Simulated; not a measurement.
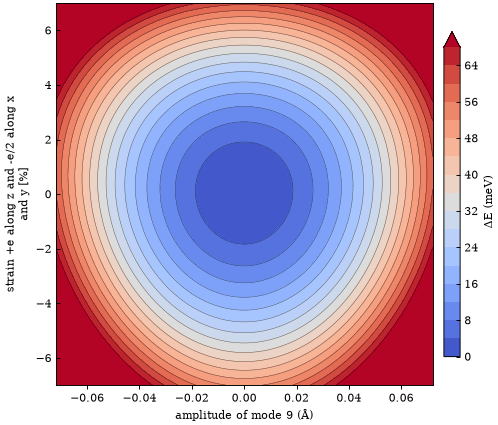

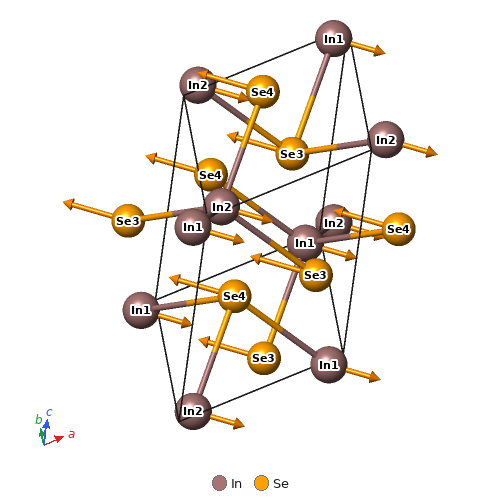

Energy landscape of InSe (C2/m, No. 12; 4 atoms in the cell). The energy is mapped over a normal mode and a strain (zone-centre modes of the 4-atom cell of this scan). First axis: amplitude of mode 9 (154 cm⁻¹), largest displacement in the unstrained cell. Second axis: strain +e along z and -e/2 along x and y. Nothing is relaxed (the pattern is fixed in fractional coordinates). Grid: 7 × 7 points; 28 points were computed and 21 follow by symmetry. Points are written as (first, second). Energies: meV per cell, counted from the lowest grid point. The calculation used DFT PBE, scalar-relativistic, plane waves, PAW. Settings: cutoff 420 eV, k-mesh 8×8×6 in the order of the run's cell vectors, gaussian smearing 0.05 eV, no spin polarisation.

Drawn: filled contours, one colour for all values above the top of the scale. Between grid points the surface is interpolated. The second picture is the structure at the lowest point

> What does the map say about the system?

The lowest grid point is at (0.000 Å, 0.00 %). It is the only kind of minimum in the scanned range. The highest grid point, (−0.072 Å, −7.00 %), lies 122 meV above the lowest. The gap on the k-mesh is 1.1 eV at the lowest point and runs from 0.8 to 1.3 eV over the map.

Grid values (meV):

| second ↓, first → | −0.072 | −0.048 | −0.024 | 0.000 | 0.024 | 0.048 | 0.072 |
| --- | --- | --- | --- | --- | --- | --- | --- |
| 7.00 | 109 | 82 | 66 | 61 | 66 | 82 | 109 |
| 4.67 | 78 | 49 | 32 | 26 | 32 | 49 | 78 |
| 2.33 | 62 | 31 | 12 | 6 | 12 | 31 | 62 |
| 0.00 | 60 | 27 | 7 | 0 | 7 | 27 | 60 |
| −2.33 | 70 | 35 | 13 | 6 | 13 | 35 | 70 |
| −4.67 | 91 | 54 | 31 | 24 | 31 | 54 | 91 |
| −7.00 | 122 | 83 | 59 | 51 | 59 | 83 | 122 |

Each point was launched as `dft run input.yaml --threads 2 --pin off --max-ram 4096MiB --backend cpu --events-out ev --progress --plain --runs-dir out`. The whole map (28 points run) took 20 min on 2 threads of Arm Neoverse N1, with other jobs on the host.

PAW datasets: the set soft_1.
